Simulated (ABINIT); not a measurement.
Band-structure run, with input and output: BN (part 2 of 2)

The same run, continued: BN (2 atoms in the cell); Kohn-Sham DFT of a periodic cell, TB-mBJ, JTH PAW LDA v2.0, no spin polarisation (ABINIT 10.8.3); cutoff 843.55 eV, 12×12×12 k-mesh, fermi-dirac of 0.05 eV. The structure derives from a Materials Project entry.

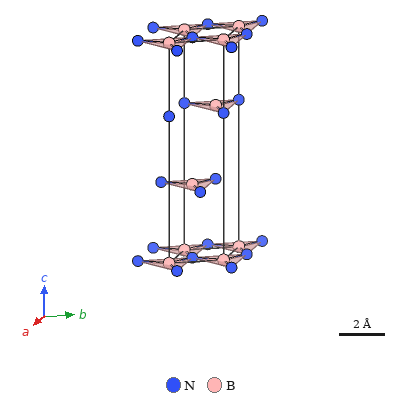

Figure 1. The input geometry (polyhedral view of the cell 3 times as large as that of the calculation, set on its symmetry axes, seen slightly off an axis; polyhedra are completed across the faces of the cell).

### The program's output, continued
```
--------------------------------------------------------------------------------

================================================================================
 Non-SCF case, kpt    1 (  0.00000  0.00000  0.00000), residuals and eigenvalues=
  3.61E-12  1.59E-12  5.01E-12  3.38E-12  3.63E-12  1.81E-12  9.61E-13  1.78E-12
  2.95E-12  4.92E-12  5.12E-10  4.26E-09  1.10E-07  3.29E-10
 -5.6155E-01 -1.4241E-02  5.9478E-02  5.9478E-02  3.6564E-01  5.8868E-01
  5.8868E-01  6.9341E-01  7.0053E-01  1.1433E+00  1.1941E+00  1.1941E+00
  1.2417E+00  1.3347E+00
 Non-SCF case, kpt    2 (  0.04167  0.00000  0.00000), residuals and eigenvalues=
  2.71E-12  4.02E-12  2.76E-12  6.51E-12  9.44E-12  9.52E-13  8.72E-12  7.20E-12
  1.14E-12  7.79E-12  1.43E-11  2.87E-12  3.98E-09  4.87E-05
 -5.6032E-01 -1.2880E-02  5.4292E-02  5.7220E-02  3.6826E-01  5.8777E-01
  5.9426E-01  6.8833E-01  7.0469E-01  1.1466E+00  1.1793E+00  1.1800E+00
  1.2326E+00  1.3546E+00
 Non-SCF case, kpt    3 (  0.08333  0.00000  0.00000), residuals and eigenvalues=
  2.47E-12  4.26E-12  1.08E-12  1.08E-12  1.12E-12  1.20E-12  1.27E-12  7.30E-12
  2.56E-12  2.93E-12  6.13E-12  1.07E-11  4.67E-10  1.20E-04
 -5.5664E-01 -8.8492E-03  3.9442E-02  5.0774E-02  3.7583E-01  5.8539E-01
  6.1060E-01  6.7264E-01  7.1752E-01  1.1335E+00  1.1479E+00  1.1604E+00
  1.2352E+00  1.3896E+00
 Non-SCF case, kpt    4 (  0.12500  0.00000  0.00000), residuals and eigenvalues=
  5.09E-12  1.07E-12  2.86E-12  1.80E-12  1.45E-12  1.53E-12  5.14E-12  5.27E-12
  4.06E-12  9.55E-12  6.08E-12  2.89E-12  7.69E-10  1.32E-05
 -5.5057E-01 -2.2398E-03  1.6851E-02  4.1070E-02  3.8768E-01  5.8230E-01
  6.3668E-01  6.4831E-01  7.3694E-01  1.0839E+00  1.1131E+00  1.1749E+00
  1.2463E+00  1.4061E+00
 Non-SCF case, kpt    5 (  0.16667  0.00000  0.00000), residuals and eigenvalues=
  4.28E-12  4.75E-12  7.50E-12  2.96E-12  2.18E-12  2.34E-12  7.77E-12  1.05E-12
  6.82E-13  2.71E-12  5.86E-12  1.57E-09  2.84E-08  2.55E-05
 -5.4222E-01 -1.1591E-02  7.2105E-03  2.9276E-02  4.0303E-01  5.7920E-01
  6.1782E-01  6.7110E-01  7.6045E-01  1.0359E+00  1.0798E+00  1.1895E+00
  1.2577E+00  1.4046E+00
 Non-SCF case, kpt    6 (  0.20833  0.00000  0.00000), residuals and eigenvalues=
  8.98E-12  2.65E-12  2.77E-12  8.33E-12  9.87E-12  1.00E-12  8.68E-13  3.01E-12
  7.27E-12  6.14E-12  2.54E-12  6.50E-10  4.69E-08  5.32E-05
 -5.3177E-01 -4.3089E-02  1.6563E-02  1.8693E-02  4.2094E-01  5.7654E-01
  5.8387E-01  7.1235E-01  7.8532E-01  9.9337E-01  1.0494E+00  1.1912E+00
  1.2685E+00  1.3801E+00
 Non-SCF case, kpt    7 (  0.25000  0.00000  0.00000), residuals and eigenvalues=
  1.47E-12  3.09E-12  3.54E-12  6.41E-12  1.10E-12  5.26E-12  6.01E-12  2.26E-12
  1.03E-12  4.02E-12  1.94E-12  2.12E-10  5.53E-08  1.51E-06
 -5.1949E-01 -7.6133E-02  3.9447E-03  3.2326E-02  4.3977E-01  5.4874E-01
  5.7574E-01  7.5889E-01  8.0786E-01  9.5839E-01  1.0225E+00  1.1697E+00
  1.2804E+00  1.3640E+00
 Non-SCF case, kpt    8 (  0.29167  0.00000  0.00000), residuals and eigenvalues=
  1.30E-12  3.76E-12  5.48E-12  1.31E-12  9.16E-12  8.54E-12  4.94E-12  4.66E-12
  1.46E-12  6.62E-12  3.36E-12  6.07E-12  4.41E-08  1.70E-06
 -5.0580E-01 -1.0904E-01 -7.8119E-03  4.7597E-02  4.5453E-01  5.1885E-01
  5.7719E-01  8.0905E-01  8.2170E-01  9.3441E-01  9.9955E-01  1.1349E+00
  1.2873E+00  1.3617E+00
 Non-SCF case, kpt    9 (  0.33333  0.00000  0.00000), residuals and eigenvalues=
  1.11E-12  8.14E-12  2.49E-12  2.62E-12  6.08E-12  4.84E-12  1.46E-12  2.88E-12
  1.78E-12  1.14E-12  1.41E-12  1.76E-12  2.68E-09  3.13E-08
 -4.9134E-01 -1.4023E-01 -1.8089E-02  6.3808E-02  4.4992E-01  5.0860E-01
  5.8348E-01  8.1881E-01  8.6082E-01  9.2489E-01  9.8066E-01  1.1022E+00
  1.2845E+00  1.3650E+00
 Non-SCF case, kpt   10 (  0.37500  0.00000  0.00000), residuals and eigenvalues=
  5.55E-12  8.53E-12  1.62E-12  2.51E-12  8.63E-13  1.22E-12  4.49E-12  8.17E-12
  6.72E-12  2.73E-12  6.66E-12  6.12E-12  2.23E-08  1.56E-06
 -4.7709E-01 -1.6807E-01 -2.6474E-02  7.9831E-02  4.2674E-01  5.1578E-01
  5.9752E-01  7.9978E-01  9.1132E-01  9.2356E-01  9.6596E-01  1.0823E+00
  1.2736E+00  1.3676E+00
 Non-SCF case, kpt   11 (  0.41667  0.00000  0.00000), residuals and eigenvalues=
  1.10E-12  1.55E-12  1.07E-12  2.43E-12  1.64E-12  9.59E-13  6.02E-12  2.87E-12
  2.46E-12  6.94E-12  3.71E-12  6.11E-12  5.31E-09  3.50E-06
 -4.6455E-01 -1.9062E-01 -3.2649E-02  9.4011E-02  4.0331E-01  5.2266E-01
  6.1994E-01  7.7231E-01  9.2054E-01  9.5285E-01  9.5884E-01  1.0786E+00
  1.2584E+00  1.3682E+00
 Non-SCF case, kpt   12 (  0.45833  0.00000  0.00000), residuals and eigenvalues=
  1.36E-12  3.05E-12  9.33E-12  2.55E-12  1.12E-12  3.69E-12  2.96E-12  4.71E-12
  2.38E-12  1.81E-12  3.70E-11  7.00E-11  6.34E-08  1.11E-05
 -4.5567E-01 -2.0563E-01 -3.6437E-02  1.0408E-01  3.8689E-01  5.2612E-01
  6.4618E-01  7.4331E-01  9.1587E-01  9.4864E-01  9.8935E-01  1.0842E+00
  1.2442E+00  1.3679E+00
 Non-SCF case, kpt   13 (  0.50000  0.00000  0.00000), residuals and eigenvalues=
  4.57E-12  4.72E-12  8.55E-13  1.28E-12  1.62E-12  5.92E-12  1.21E-12  6.69E-12
  1.30E-12  1.30E-12  2.81E-11  1.36E-11  1.08E-07  3.30E-04
 -4.5242E-01 -2.1094E-01 -3.7714E-02  1.0777E-01  3.8099E-01  5.2711E-01
  6.6151E-01  7.2713E-01  9.1373E-01  9.4657E-01  1.0015E+00  1.0879E+00
  1.2382E+00  1.3681E+00
 Non-SCF case, kpt   14 (  0.50000  0.02466 -0.02466), residuals and eigenvalues=
  3.40E-12  1.04E-12  6.46E-12  3.27E-12  1.93E-12  1.34E-12  8.36E-13  4.87E-12
  1.96E-12  2.60E-12  2.79E-12  4.26E-11  2.92E-08  3.71E-06
 -4.5162E-01 -2.0985E-01 -4.2688E-02  1.0875E-01  3.8128E-01  5.3464E-01
  6.6158E-01  7.2719E-01  8.6979E-01  9.8708E-01  1.0019E+00  1.0943E+00
  1.2288E+00  1.3590E+00
 Non-SCF case, kpt   15 (  0.50000  0.04931 -0.04931), residuals and eigenvalues=
  1.38E-12  4.49E-12  7.05E-13  1.65E-12  8.07E-12  2.86E-12  9.69E-13  7.26E-12
  1.07E-12  1.94E-12  4.08E-12  6.92E-12  1.29E-09  2.81E-07
 -4.4931E-01 -2.0658E-01 -5.6589E-02  1.1156E-01  3.8181E-01  5.5572E-01
  6.6165E-01  7.2599E-01  8.2362E-01  9.8014E-01  1.0391E+00  1.1181E+00
  1.2100E+00  1.3430E+00
 Non-SCF case, kpt   16 (  0.50000  0.07397 -0.07397), residuals and eigenvalues=
  1.71E-12  1.67E-12  9.64E-12  1.87E-12  9.15E-12  3.94E-12  5.69E-12  3.59E-12
  7.64E-13  5.50E-12  3.79E-12  9.57E-12  8.75E-10  1.09E-08
 -4.4575E-01 -2.0117E-01 -7.6778E-02  1.1579E-01  3.8174E-01  5.8522E-01
  6.6232E-01  7.1976E-01  7.9678E-01  9.6259E-01  1.0455E+00  1.1600E+00
  1.1988E+00  1.3336E+00
 Non-SCF case, kpt   17 (  0.50000  0.09862 -0.09862), residuals and eigenvalues=
  2.45E-12  1.95E-12  9.04E-12  7.87E-12  1.65E-12  1.61E-12  7.26E-13  7.95E-13
  9.55E-13  3.71E-12  3.85E-12  1.74E-09  6.64E-08  6.56E-05
 -4.4140E-01 -1.9366E-01 -1.0004E-01  1.2070E-01  3.7999E-01  6.0958E-01
  6.7183E-01  7.0987E-01  7.9249E-01  9.4253E-01  1.0278E+00  1.1792E+00
  1.2024E+00  1.3564E+00
 Non-SCF case, kpt   18 (  0.50000  0.12328 -0.12328), residuals and eigenvalues=
  2.79E-12  1.44E-12  4.54E-12  4.00E-12  3.38E-12  9.07E-13  3.52E-12  8.07E-12
  1.33E-12  4.39E-12  3.64E-12  4.81E-12  8.32E-08  9.47E-05
 -4.3700E-01 -1.8428E-01 -1.2322E-01  1.2502E-01  3.7591E-01  6.1439E-01
  7.0135E-01  7.0489E-01  8.0260E-01  9.2112E-01  1.0037E+00  1.1661E+00
  1.2082E+00  1.3797E+00
 Non-SCF case, kpt   19 (  0.50000  0.14793 -0.14793), residuals and eigenvalues=
  3.59E-12  5.41E-12  7.02E-12  1.33E-12  1.79E-12  1.23E-12  2.27E-12  6.48E-12
  3.88E-12  2.48E-12  8.68E-12  2.08E-11  1.81E-08  1.72E-07
 -4.3359E-01 -1.7373E-01 -1.4290E-01  1.2690E-01  3.7043E-01  6.1401E-01
  7.0029E-01  7.3943E-01  8.2183E-01  9.0167E-01  9.8271E-01  1.1388E+00
  1.2133E+00  1.3432E+00
 Non-SCF case, kpt   20 (  0.50000  0.17259 -0.17259), residuals and eigenvalues=
  3.22E-12  2.05E-12  1.88E-12  2.74E-12  4.87E-12  9.00E-13  5.13E-12  1.59E-12
  2.16E-12  2.22E-12  5.99E-12  5.81E-12  5.96E-08  8.40E-08
 -4.3244E-01 -1.6804E-01 -1.5069E-01  1.2417E-01  3.6656E-01  6.1932E-01
  6.9802E-01  7.6063E-01  8.4705E-01  8.9455E-01  9.6817E-01  1.1100E+00
  1.2142E+00  1.3121E+00
 Non-SCF case, kpt   21 (  0.50000  0.19724 -0.19724), residuals and eigenvalues=
  8.61E-12  7.43E-12  1.65E-12  2.74E-12  2.36E-12  8.00E-13  8.27E-13  3.79E-12
  8.02E-12  8.94E-12  3.53E-11  3.21E-10  8.14E-07  7.40E-07
 -4.3477E-01 -1.7258E-01 -1.3934E-01  1.1513E-01  3.6795E-01  6.3173E-01
  6.9432E-01  7.5782E-01  8.6947E-01  9.0848E-01  9.6167E-01  1.0865E+00
  1.2094E+00  1.2893E+00

Result for kinetic energy density :

--------------------------------------------------------------------------------
 Total kinetic energy density [Ha/Bohr^3]
)     Maximum=    2.3657E+00  at reduced coord.    0.6667    0.6667    0.6667
)     Minimum=    1.5405E-03  at reduced coord.    0.1875    0.1875    0.1667
   Integrated=    7.8200E+00
--------------------------------------------------------------------------------

--- !ResultsGS
iteration_state: {dtset: 2, }
comment   : Summary of ground state results
lattice_vectors:
- [  2.3642775,   1.3650163,   6.3739223, ]
- [ -2.3642775,   1.3650163,   6.3739223, ]
- [  0.0000000,  -2.7300325,   6.3739223, ]
lattice_lengths: [   6.93397,    6.93397,    6.93397, ]
lattice_angles: [ 39.872,  39.872,  39.872, ] # degrees, (23, 13, 12)
lattice_volume:   1.2342249E+02
convergence: {deltae:  0.000E+00, res2:  0.000E+00, residm:  9.871E-12, diffor:  0.000E+00, }
etotal    :  -9.33167270E+00
entropy   :   0.00000000E+00
fermie    :   1.75245213E-01
cartesian_stress_tensor: null
pressure_GPa: null
xred      :
- [  6.6724E-01,   6.6724E-01,   6.6724E-01,  N]
- [  3.2880E-04,   3.2880E-04,   3.2880E-04,  B]
cartesian_forces: null
force_length_stats: {min: null, max: null, mean: null, }
...

 Integrated electronic density in atomic spheres:
 ------------------------------------------------
 Atom  Sphere_radius  Integrated_density
    1        1.20497          2.75075481
    2        1.70617          2.18404848

================================================================================

 ----iterations are completed or convergence reached----

 Mean square residual over all n,k,spin=   35.764E-13; max=  98.712E-13
 reduced coordinates (array xred) for    2 atoms
       0.667238200000      0.667238200000      0.667238200000
       0.000328800000      0.000328800000      0.000328800000

 cartesian coordinates (angstrom) at end:
    1      0.00000000000000     0.00000000024483     6.75165204020891
    2      0.00000000000000     0.00000000000012     0.00332706249555
 length scales=  6.933971632731  6.933971632731  6.933971632731 bohr
              =  3.669299766600  3.669299766600  3.669299766600 angstroms
 Eigenvalues (   eV  ) for nkpt=  21  k points:
 kpt#   1, nband= 14, wtk=  1.00000, kpt=  0.0000  0.0000  0.0000 (reduced coord)
 -15.28064   -0.38752    1.61849    1.61849    9.94951   16.01886   16.01886   18.86864
  19.06250   31.11046   32.49360   32.49360   33.78774   36.31866
 kpt#   2, nband= 14, wtk=  1.00000, kpt=  0.0417  0.0000  0.0000 (reduced coord)
 -15.24706   -0.35050    1.47736    1.55703   10.02080   15.99405   16.17065   18.73052
  19.17564   31.20068   32.09016   32.10933   33.53997   36.86089
 kpt#   3, nband= 14, wtk=  1.00000, kpt=  0.0833  0.0000  0.0000 (reduced coord)
 -15.14688   -0.24080    1.07328    1.38163   10.22688   15.92933   16.61527   18.30357
  19.52478   30.84479   31.23486   31.57577   33.61202   37.81402
 kpt#   4, nband= 14, wtk=  1.00000, kpt=  0.1250  0.0000  0.0000 (reduced coord)
 -14.98172   -0.06095    0.45853    1.11756   10.54943   15.84530   17.32487   17.64147
  20.05320   29.49509   30.29010   31.96996   33.91337   38.26157
 kpt#   5, nband= 14, wtk=  1.00000, kpt=  0.1667  0.0000  0.0000 (reduced coord)
 -14.75458   -0.31541    0.19621    0.79664   10.96692   15.76083   16.81175   18.26150
  20.69282   28.18865   29.38224   32.36889   34.22240   38.22165
 kpt#   6, nband= 14, wtk=  1.00000, kpt=  0.2083  0.0000  0.0000 (reduced coord)
 -14.47025   -1.17250    0.45071    0.50867   11.45425   15.68838   15.88798   19.38401
  21.36964   27.03085   28.55431   32.41304   34.51687   37.55501
 kpt#   7, nband= 14, wtk=  1.00000, kpt=  0.2500  0.0000  0.0000 (reduced coord)
 -14.13611   -2.07168    0.10734    0.87963   11.96678   14.93192   15.66659   20.65052
  21.98293   26.07915   27.82386   31.82907   34.84248   37.11663
 kpt#   8, nband= 14, wtk=  1.00000, kpt=  0.2917  0.0000  0.0000 (reduced coord)
 -13.76352   -2.96726   -0.21257    1.29517   12.36827   14.11871   15.70622   22.01550
  22.35947   25.42658   27.19924   30.88276   35.02874   37.05260
 kpt#   9, nband= 14, wtk=  1.00000, kpt=  0.3333  0.0000  0.0000 (reduced coord)
 -13.36993   -3.81596   -0.49224    1.73631   12.24285   13.83969   15.87734   22.28084
  23.42416   25.16760   26.68510   29.99253   34.95250   37.14389
 kpt#  10, nband= 14, wtk=  1.00000, kpt=  0.3750  0.0000  0.0000 (reduced coord)
 -12.98236   -4.57349   -0.72040    2.17230   11.61205   14.03510   16.25926   21.76307
  24.79835   25.13125   26.28516   29.45026   34.65718   37.21354
 kpt#  11, nband= 14, wtk=  1.00000, kpt=  0.4167  0.0000  0.0000 (reduced coord)
 -12.64100   -5.18705   -0.88842    2.55817   10.97449   14.22240   16.86948   21.01575
  25.04915   25.92837   26.09135   29.34925   34.24232   37.22936
 kpt#  12, nband= 14, wtk=  1.00000, kpt=  0.4583  0.0000  0.0000 (reduced coord)
 -12.39942   -5.59537   -0.99151    2.83203   10.52787   14.31653   17.58339   20.22658
  24.92210   25.81372   26.92154   29.50231   33.85646   37.22259
 kpt#  13, nband= 14, wtk=  1.00000, kpt=  0.5000  0.0000  0.0000 (reduced coord)
 -12.31098   -5.74008   -1.02625    2.93261   10.36727   14.34342   18.00056   19.78610
  24.86395   25.75743   27.25353   29.60364   33.69234   37.22669
 kpt#  14, nband= 14, wtk=  1.00000, kpt=  0.5000  0.0247 -0.0247 (reduced coord)
 -12.28926   -5.71025   -1.16160    2.95927   10.37503   14.54833   18.00251   19.78781
  23.66812   26.85973   27.26390   29.77744   33.43648   36.98036
 kpt#  15, nband= 14, wtk=  1.00000, kpt=  0.5000  0.0493 -0.0493 (reduced coord)
 -12.22647   -5.62128   -1.53987    3.03560   10.38955   15.12202   18.00449   19.75533
  22.41180   26.67102   28.27614   30.42385   32.92593   36.54511
 kpt#  16, nband= 14, wtk=  1.00000, kpt=  0.5000  0.0740 -0.0740 (reduced coord)
 -12.12955   -5.47399   -2.08923    3.15093   10.38768   15.92475   18.02273   19.58561
  21.68160   26.19336   28.45002   31.56567   32.61974   36.28876
 kpt#  17, nband= 14, wtk=  1.00000, kpt=  0.5000  0.0986 -0.0986 (reduced coord)
 -12.01121   -5.26989   -2.72232    3.28438   10.33992   16.58758   18.28142   19.31667
  21.56466   25.64751   27.96706   32.08686   32.71885   36.90976
 kpt#  18, nband= 14, wtk=  1.00000, kpt=  0.5000  0.1233 -0.1233 (reduced coord)
 -11.89151   -5.01457   -3.35304    3.40191   10.22891   16.71852   19.08467   19.18103
  21.83989   25.06491   27.31103   31.73254   32.87551   37.54367
 kpt#  19, nband= 14, wtk=  1.00000, kpt=  0.5000  0.1479 -0.1479 (reduced coord)
 -11.79862   -4.72753   -3.88863    3.45305   10.07984   16.70808   19.05580   20.12098
  22.36324   24.53576   26.74092   30.98708   33.01575   36.55019
 kpt#  20, nband= 14, wtk=  1.00000, kpt=  0.5000  0.1726 -0.1726 (reduced coord)
 -11.76733   -4.57269   -4.10060    3.37872    9.97449   16.85262   18.99422   20.69789
  23.04942   24.34183   26.34518   30.20447   33.04090   35.70299
 kpt#  21, nband= 14, wtk=  1.00000, kpt=  0.5000  0.1972 -0.1972 (reduced coord)
 -11.83078   -4.69617   -3.79152    3.13284   10.01239   17.19038   18.89338   20.62123
  23.65938   24.72101   26.16839   29.56437   32.91025   35.08264

== END DATASET(S) ==============================================================
================================================================================

 -outvars: echo values of variables after computation  --------
            acell      6.9339716327E+00  6.9339716327E+00  6.9339716327E+00 Bohr
           etotal1    -9.3316726973E+00
            fcart1     9.9999999999E+99  9.9999999999E+99  9.9999999999E+99
                       9.9999999999E+99  9.9999999999E+99  9.9999999999E+99
            rprim      3.4097017490E-01  1.9685922230E-01  9.1923108440E-01
                      -3.4097017490E-01  1.9685922230E-01  9.1923108440E-01
                       0.0000000000E+00 -3.9371844450E-01  9.1923108440E-01
           strten1     9.9999999999E+99  9.9999999999E+99  9.9999999999E+99
                       9.9999999999E+99  9.9999999999E+99  9.9999999999E+99
           xangst      4.8395821273E-17  2.4482977075E-10  6.7516520402E+00
                       6.2736431123E-20  1.2064658497E-13  3.3270624956E-03
             xred      6.6723820000E-01  6.6723820000E-01  6.6723820000E-01
                       3.2880000000E-04  3.2880000000E-04  3.2880000000E-04
 Calculation completed.
```

This output came from the following input.

### Input file
```
ndtset 2

pp_dirpath "./"
pseudos "N.LDA_PW-JTH.xml, B.LDA_PW-JTH.xml"

acell 3.6692997666 3.6692997666 3.6692997666 Angstrom
rprim
     0.3409701749     0.1968592223     0.9192310844
    -0.3409701749     0.1968592223     0.9192310844
     0.0000000000    -0.3937184445     0.9192310844
ntypat 2
znucl 7 5
natom 2
typat 1 2
xred
     0.6672382000     0.6672382000     0.6672382000
     0.0003288000     0.0003288000     0.0003288000

ecut 31.0
pawecutdg 53.0
pawovlp 30

ixc -208012
usekden 1
pawxcdev 0

occopt 3
tsmear 0.05 eV

nstep 100
diemix 0.3
optforces 0
optstress 0

iomode 3
prtwf 0
prteig 0
prtebands 0
enunit 1
prtden1 1
prtkden1 1

kptopt1 1
ngkpt1 12 12 12
nshiftk1 1
shiftk1 0.0 0.0 0.0
nband1 8
tolvrs1 1.0e-7

iscf2 -2
getden2 1
getkden2 1
nband2 14
nbdbuf2 4
tolwfr2 1.0e-11
kptopt2 -2
ndivsm2 8
prteig2 1
prtvol2 -3
kptbounds2
     0.0000000000     0.0000000000     0.0000000000
     0.5000000000     0.0000000000     0.0000000000
     0.5000000000     0.1972419765    -0.1972419765
```

Launched with:
```bash
abinit run.abi > log 2>&1
```

### Summary

| quantity | value |
| --- | --- |
| outcome | converged |
| space group (tolerance 0.01 Å) | R3m (160) |
| electrons treated | 8 |
| Fermi energy of the self-consistent step | 4.769 eV |
| gap on the k-point mesh | 5.90 eV |
| gap on the band path | 6.50 eV |
| hardware | 1 thread of Intel Xeon (Granite Rapids), 176 GiB of memory available, shared host |
| wall time | 11 min |
| peak memory | 0.17 GiB |
